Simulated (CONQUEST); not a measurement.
**Energy of Pd along an even scaling of the cell**

System: Pd (Fm-3m, 2 atoms in the cell).
Method: Kohn-Sham DFT of a periodic cell, LDA, PseudoDojo NC LDA, no spin polarisation (CONQUEST 1.3).

The 7 runs differ only in the geometry, by an even scaling of the cell at fixed fractional positions. The structure derives from an entry of the Crystallography Open Database.

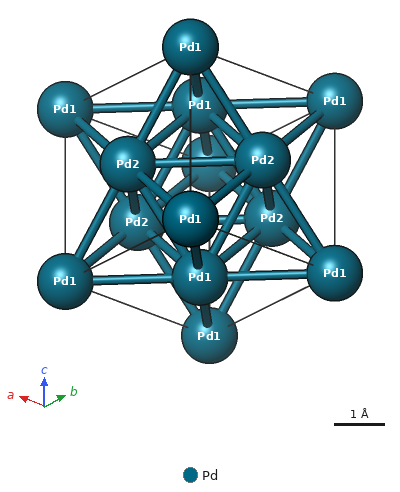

Figure 1. The structure of run 4 (ball-and-stick view of the cell 2 times as large as that of the calculation, set on its symmetry axes, seen at an oblique angle; atoms are numbered from 1 in the order of the input).

## Input of run 4
```
IO.Title Pd
IO.Coordinates coords.dat
IO.FractionalAtomicCoords T
IO.Iprint 2
IO.Iprint_init 1
General.NumberOfSpecies 1
General.PseudopotentialType hamann
AtomMove.TypeOfRun static
AtomMove.FullStress T
Grid.PointsAlongX 32
Grid.PointsAlongY 32
Grid.PointsAlongZ 40
DM.SolutionMethod diagon
Diag.MPMesh T
Diag.GammaCentred T
Diag.MPMeshX 8
Diag.MPMeshY 8
Diag.MPMeshZ 6
Diag.kT 0.00183747
minE.SCTolerance 1e-6
SC.MaxIters 100
IO.AtomChargeOutput T
%block ChemicalSpeciesLabel
1 106.420 Pd
%endblock
```

Command:
```bash
Conquest
```

Lattice vectors (Å) and fractional positions of run 4:
```
   2.752767    0.000000    0.000000
   0.000000    2.752767    0.000000
   0.000000    0.000000    3.893000
Pd  0.000000  0.000000  0.000000
Pd  0.500000  0.500000  0.500000
```

Run 5 has the same physical settings and fractional positions; its lattice vectors (Å) are:
```
   2.770997    0.000000    0.000000
   0.000000    2.770997    0.000000
   0.000000    0.000000    3.918782
```

## Results, with one run withheld

```csv
run,volume per atom (Å³),"free energy per atom, from the lowest run given (meV)",pressure (GPa)
1,13.865,11.19,8.37
2,14.160,0.83,2.90
3,14.455,0.00,−2.07
4,14.750,7.74,−6.18
5,15.045,?,?
6,15.340,43.05,−12.91
7,15.635,69.41,−15.62
```

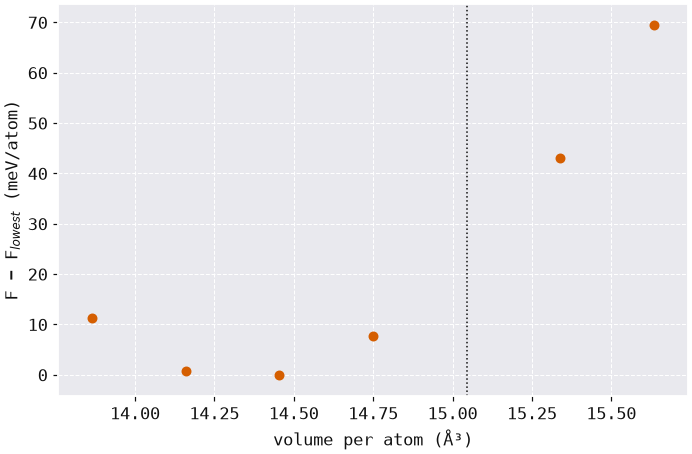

Figure 2. Free energy per atom of the runs given; the dotted line marks run 5.

Estimate the energy of run 5 from the others.

A cubic polynomial in V^(−2/3) (the Birch–Murnaghan form), fitted to the 6 runs given, misses them by at most 0.14 meV per atom. With x = V^(−2/3) − 0.16680 Å⁻², it reads F = 5.105 − 4262.9 x + 7.737e+05 x² + 4.681e+06 x³ (meV per atom). At run 5 it gives 22.28 meV per atom, and the run itself gives 22.30. The slope of the fit gives a pressure −dF/dV of −9.74 GPa there, and the run prints −9.58 GPa. The two needn't agree exactly: the fit is approximate, and the printed stress carries an error of its own. The fit has its minimum at 14.331 Å³ per atom, where V d²F/dV² gives 232 GPa: the bulk modulus at this level, since symmetry fixes the shape and the positions.

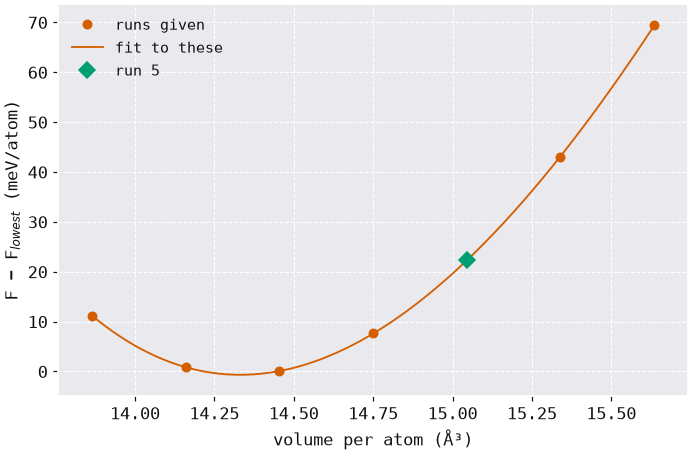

Figure 3. The fit and the withheld run.

## Some lines of the output (run 5)
```
[...]
          DFT Total Energy                 :      -269.892398250071835 Ha
          Free Energy (E-TS)               :      -269.934676585067166 Ha
          DFT Total Energy                 :      -269.928705836316055 Ha
          Free Energy (E-TS)               :      -269.932818353441291 Ha
          DFT Total Energy                 :      -269.931253478521967 Ha
          Free Energy (E-TS)               :      -269.932776345268053 Ha
          DFT Total Energy                 :      -269.931249882913448 Ha
          Free Energy (E-TS)               :      -269.932775753489125 Ha
          DFT Total Energy                 :      -269.931251603740293 Ha
          Free Energy (E-TS)               :      -269.932774947286021 Ha
          DFT Total Energy                 :      -269.931250912141536 Ha
      | Free Energy as E-TS      =      -269.932774947286021 Ha
      |* DFT total energy        =      -269.931250912141536 Ha
    force: Average pressure:     -9.57569106 GPa
```

Notes: With a small basis of atomic orbitals these values can differ much from converged plane-wave results.

Run times: 7 timed runs behind this (LDA equation of state) took 46 to 62 s of wall time each (median 50 s), on one thread of Intel Xeon 6975P-C (Granite Rapids). The hosts were shared, so the times are rough.
